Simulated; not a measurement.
Single-point calculation, with input and output: C₁₀N (part 3 of 3)

The same run, continued: C₁₀N (slab, 11 atoms in the cell); DFT PBE, scalar-relativistic, plane waves, PAW, PAW set soft_1, spin-polarised; cutoff 420 eV, 7×3×1 k-mesh, Gaussian smearing of 0.1 eV, collinear spins. The structure derives from a Materials Project entry.

Geometry of the input (Å; fractional positions):
```
4.2718  0.0000  0.0000
-2.1359  8.6111  0.0000
0.0000  0.0000  21.7788
C  0.1564  0.9795  0.1837
C  0.8231  0.9795  0.1837
C  0.6462  0.9590  0.2397
C  0.3128  0.9590  0.2397
C  0.1338  0.9384  0.2957
C  0.8046  0.9384  0.2957
C  0.6222  0.9177  0.3519
C  0.2954  0.9177  0.3519
C  0.0947  0.8988  0.4031
C  0.8041  0.8988  0.4031
N  0.3447  1.1488  0.5193
```

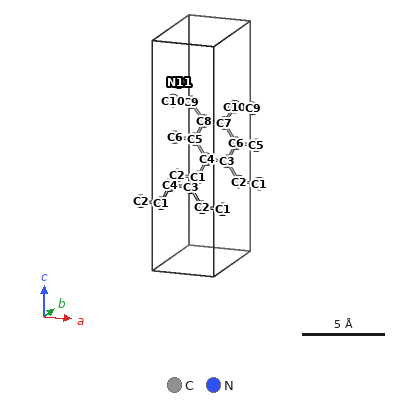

Figure 1. The structure as given in the input (ball-and-stick view of the cell of the calculation, with the vacuum cut short, seen slightly off an axis; neighbours outside the cell are drawn fainter; atoms are numbered from 1 in the order of the input). An atom can appear more than once, as a periodic image.

What the program printed, continued
```
SCF iter  38: F=-2878.616427 eV  HF=-2878.616427 eV  |F-HF|=1.17e-7  |Δ(HF+E_count)|=   2.23e-7  Δρ=3.42e-6 (↑3.42e-6 ↓3.08e-6)  dr2=1.48e-7  dr2_m=6.09e-8  M=2.742 μB ∫|m|=3.953 μB  β_m=0.79  ethr=1.17e-9  p=0.102 e·Å  D=2.31e-2 V/Å  ΔV_dip=-0.50 eV  dr2_dipole=7.95e-9  V_vac-E_F(+/−)=5.36/5.86 eV  ⟨swp⟩=2.6  Hψ=1152  notcnv=0  defer=152
SCF iter  39: F=-2878.616428 eV  HF=-2878.616428 eV  |F-HF|=4.46e-8  |Δ(HF+E_count)|=   3.00e-7  Δρ=1.54e-6 (↑1.54e-6 ↓1.49e-6)  dr2=3.88e-8  dr2_m=1.08e-8  M=2.742 μB ∫|m|=3.951 μB  ethr=2.22e-10  p=0.102 e·Å  D=2.31e-2 V/Å  ΔV_dip=-0.50 eV  dr2_dipole=7.01e-10  V_vac-E_F(+/−)=5.36/5.86 eV  ⟨swp⟩=23.8  Hψ=6761  notcnv=0
SCF 1 converged in 39 iterations: F = -2878.616428 eV  dr2 = 3.88e-8
  greatest PAW one-centre occupation: 0.866 electrons in one spin orbital (limit 2), on the N atom at site 10 (counted from 0), in its partial waves of l = 0
```

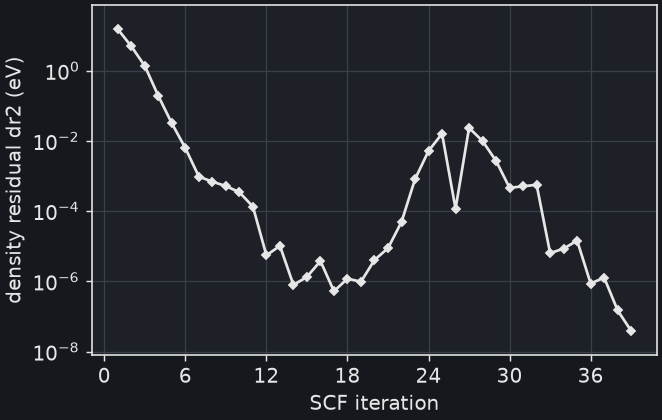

Figure 2. Convergence of the self-consistent field: density residual dr2 against the SCF iteration. The residual falls unevenly and jumps up by a factor of two or more 9 times on the way down.

```
at 12 of the mixer's solves, the last at iteration 27, it left a direction of its history that read negative out of its fit and stepped the other way along it
SCF converged after 39 iterations
Magnetization: 2.7415 μB (23.8708 up, 21.1292 down)
Absolute magnetization: 3.9525 μB (∫|ρ↑−ρ↓|, with the PAW one-centre terms)
Spin contamination: 0.4361 ħ² per cell (⟨S²⟩ above its minimum at these occupations)
Per-site moments (μB) at R_I (Å): [(0.11476598653336816, 0.5873774185337256), (-0.18627967332073223, 0.5873774185337256), (0.003600253382501184, 0.5873774185337255), (-0.01496925421762026, 0.5873774185337255), (0.011338781989566055, 0.5801401629459556), (-0.010644219198746625, 0.5801401629459556), (-0.001903358520414162, 0.5742789637144334), (6.804714817145794e-5, 0.5742788344885157), (-0.010698419817034935, 0.5122284143194885), (0.0050525176335811245, 0.5122284143194885), (2.8241444194266165, 1.3878908566485137)]
Free energy (F): -2878.616428 eV
Harris-Foulkes:  -2878.616428 eV  (|F-HF|=4.46e-8)
Internal energy: -2878.612401 eV  (E = F + TS)
E sigma→0 (E₀):  -2878.614414 eV
Entropy (-TS):   -0.004027 eV (-0.366 meV/atom)
Fermi energy:    -4.041462 eV
Dipole field:    D = 0.023132 V/Å  (p = 0.102413 e·Å, saw-weighted, corrected)
Work function:   Φ+ = 5.3590 eV   Φ− = 5.8628 eV
Levels:          The Fermi level and band energies are counted from a zero that moves with the ramp; work functions are not
--- Per-component energies (eV) ---
  E_band       = -540.743040
  E_kinetic    = 983.180011
  E_local      = -12996.116834  (includes V_loc(G=0)·N_el)
  E_nonlocal   = 275.694701
  E_hartree    = 5964.716499
  E_xc         = -516.471708
  E_vxc        = -636.296763  (∫ρ·V_xc dr)
  E_paw        = -1127.512401  (= ΣΔE_a)
  E_vpaw       = -97.362247  (= ΣTr[D̂ρ^β])
  E_aug_tail   = 0.000907  (compensation charges beyond the density's cutoff)
  E_efield     = 0.001185  (sawtooth field / dipole correction)
  E_vefield    = 0.721551  (∫n·V_field dr)
  E_ewald      = 4537.895239
  E_smearing   = -0.004027  (= −TS)
  E_closure    = -0.000000  (closes the sum)
  Σ components = -2878.616428   (vs F -2878.616428, Δ=0.00e0)
--- Forces (eV/Å), atoms counted from 1 ---
  atom   1  C     -6.02584074    -0.12280923     0.86299560
  atom   2  C      6.19393597    -0.19438094     1.36831765
  atom   3  C     -0.40454807     0.15333538    -1.09127721
  atom   4  C      0.21916632     0.15868398    -1.12066341
  atom   5  C      0.06515978     0.00075948    -0.00897732
  atom   6  C     -0.03769377     0.00634767    -0.02519505
  atom   7  C      0.02347589    -0.00099486    -0.01604844
  atom   8  C      0.00133683    -0.00378469     0.01163708
  atom   9  C      0.09929816     0.01920975     0.01154039
  atom  10  C     -0.14136814    -0.00240230     0.02153781
  atom  11  N      0.00693992    -0.01412663    -0.01391734
  max |Σ_I F_I| component: 1.62e-4 eV/Å
--- Band table (eV; the first three rows and the last of 22) ---
  k-point 0 ↑: bands = ["-22.7405", "-20.9219", "-18.5698", "-18.2367", "-17.5230", "-16.8802", "-16.0119", "-15.7914", "-12.8991", "-12.8602", "-12.6827", "-10.7164", "-10.5098", "-9.3205", "-8.9160", "-8.9062", "-7.0469", "-7.0053", "-6.8626", "-6.2128", "-6.0015", "-5.4440", "-5.2459", "-3.7414", "-3.1955", "-2.7790", "-2.3115", "-1.9287", "0.0520", "0.1267", "0.6909", "1.2948", "1.9004", "1.9818", "2.1885"]
  k-point 1 ↑: bands = ["-22.7405", "-20.9219", "-18.5698", "-18.2366", "-17.5230", "-16.8802", "-16.0119", "-15.7914", "-12.8991", "-12.8602", "-12.6827", "-10.7166", "-10.5098", "-9.3205", "-8.9160", "-8.9064", "-7.0472", "-7.0055", "-6.8626", "-6.2130", "-6.0008", "-5.4438", "-5.2459", "-3.7417", "-3.1955", "-2.7789", "-2.3116", "-1.9287", "0.0526", "0.4110", "0.9179", "1.2671", "1.5188", "1.7492", "2.1251"]
  k-point 2 ↑: bands = ["-22.6235", "-20.8125", "-18.6790", "-18.5637", "-18.0817", "-17.0419", "-15.6658", "-14.9447", "-13.7881", "-12.4901", "-11.8921", "-10.7622", "-10.5736", "-9.2946", "-8.9034", "-8.7782", "-7.0444", "-6.9986", "-6.9111", "-6.1920", "-6.0841", "-6.0116", "-5.4264", "-4.6403", "-2.9894", "-2.2692", "-2.1829", "-1.4572", "-0.1611", "0.3087", "0.8781", "1.4697", "2.0582", "2.1531", "2.2913"]
  k-point 10 ↓: bands = ["-21.7148", "-20.8804", "-19.9560", "-19.1084", "-17.5806", "-15.3763", "-14.2421", "-13.9933", "-12.2971", "-12.0468", "-10.9759", "-10.5482", "-10.1179", "-9.4533", "-9.3196", "-8.4955", "-7.7733", "-6.9356", "-6.4067", "-5.8571", "-5.5858", "-4.1593", "-3.4057", "-3.0340", "-2.7988", "-2.6784", "-1.1028", "-0.1548", "1.3471", "1.7430", "1.9327", "2.6587", "2.8915", "3.2077", "3.4429"]
--- Löwdin populations: 11 sites ---
  site symbol       q [e]    m [muB]
     0      C      3.9976     0.3582
     1      C      3.9505    -0.5565
     2      C      3.9293     0.0352
     3      C      3.9287    -0.0452
     4      C      3.9614     0.0251
     5      C      3.9631    -0.0234
     6      C      3.9268    -0.0025
     7      C      3.9269     0.0006
     8      C      3.9393    -0.0491
     9      C      3.9416     0.0156
    10      N      5.0035     2.9845
  spilling = 0.011808 (of n_electrons = 45.000000)
```

File populations.tsv
```
# site	symbol	l	j	q_up	q_dn
# orbitals = lowdin
# n_electrons = 45.000000
# spilling = 0.011808
0	C	0_2S	-	0.568610	0.516467
0	C	1_2P	-	1.609290	1.303259
1	C	0_2S	-	0.487284	0.585834
1	C	1_2P	-	1.209709	1.667698
2	C	0_2S	-	0.458457	0.455311
2	C	1_2P	-	1.523768	1.491727
3	C	0_2S	-	0.448989	0.459787
3	C	1_2P	-	1.492735	1.527153
4	C	0_2S	-	0.459230	0.455482
4	C	1_2P	-	1.534033	1.512685
5	C	0_2S	-	0.455202	0.458715
5	C	1_2P	-	1.514683	1.534527
6	C	0_2S	-	0.446210	0.448910
6	C	1_2P	-	1.515920	1.515715
7	C	0_2S	-	0.447428	0.448834
7	C	1_2P	-	1.516308	1.514336
8	C	0_2S	-	0.483811	0.491577
8	C	1_2P	-	1.461301	1.502631
9	C	0_2S	-	0.487744	0.487345
9	C	1_2P	-	1.490850	1.475628
10	N	0_2S	-	0.999545	0.997904
10	N	1_2P	-	2.994412	0.011598
```

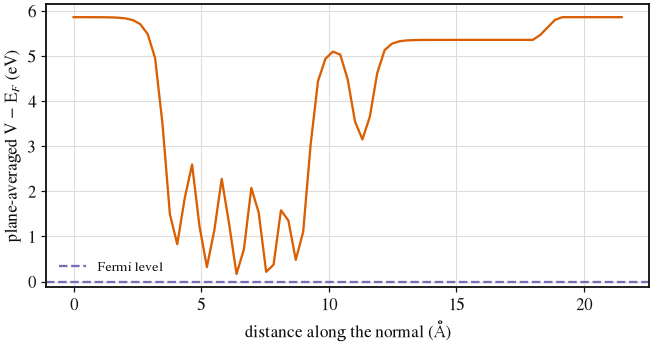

Figure 3. Plane average of the electrostatic potential energy of an electron across the cell, from the Fermi level. The vacuum level lies 5.36 eV above the Fermi level on the upper side and 5.86 eV on the lower.

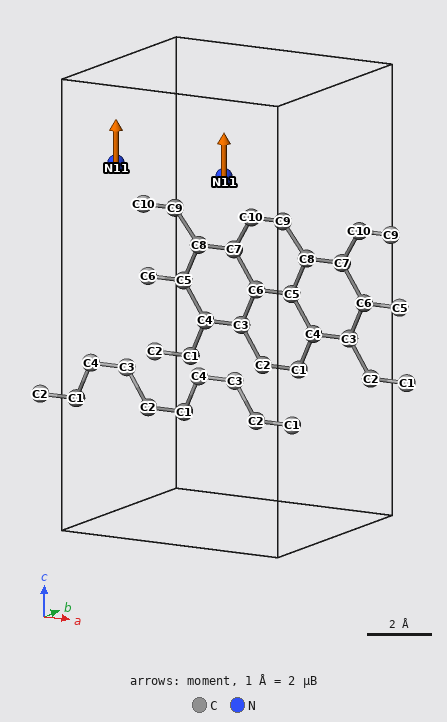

Figure 4. Magnetic moments of the sites as orange arrows (ball-and-stick view of the 2 × 1 repeat of the cell, with the vacuum cut short, seen slightly off an axis; neighbours outside the cell are drawn fainter; atoms are numbered from 1 in the order of the input); small moments hardly show. The run is collinear, so the axis drawn is arbitrary. Site moments: N11 (2.82 μB); C2 (−0.19 μB); C1 (0.11 μB). They are counted near the atoms and needn't add up to the moment of the cell.

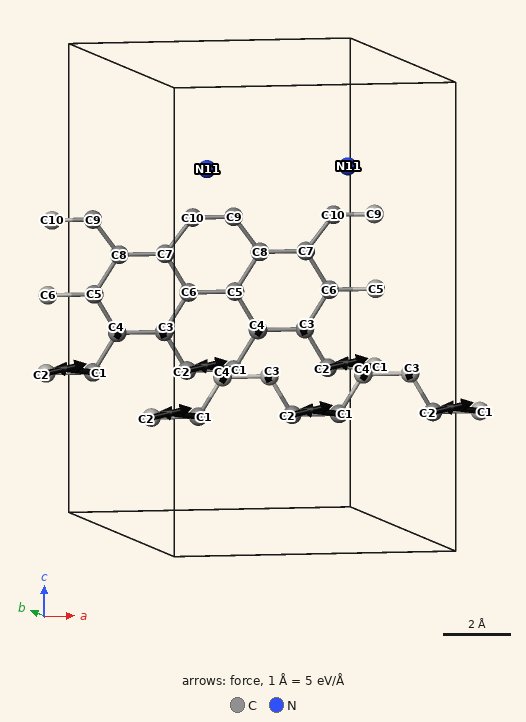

Figure 5. Forces on the atoms as black arrows (ball-and-stick view of the 2 × 1 repeat of the cell, with the vacuum cut short, seen slightly off an axis; neighbours outside the cell are drawn fainter; atoms are numbered from 1 in the order of the input); the smallest are left out. The largest act on C2 (6.35 eV/Å); C1 (6.09 eV/Å). The geometry is not a stationary point of this energy.

Run time: the PBE single point behind this (11 atoms in its input) took 3.6 min of wall time on one thread of Arm Neoverse V2, with a peak memory of 1 GiB. Launch command: `dft run input.yaml --threads 1 --pin off --max-ram 3072MiB --backend cpu --events-out ev --progress --plain --runs-dir out`. The host was shared, so the time is rough. The program was a development build.
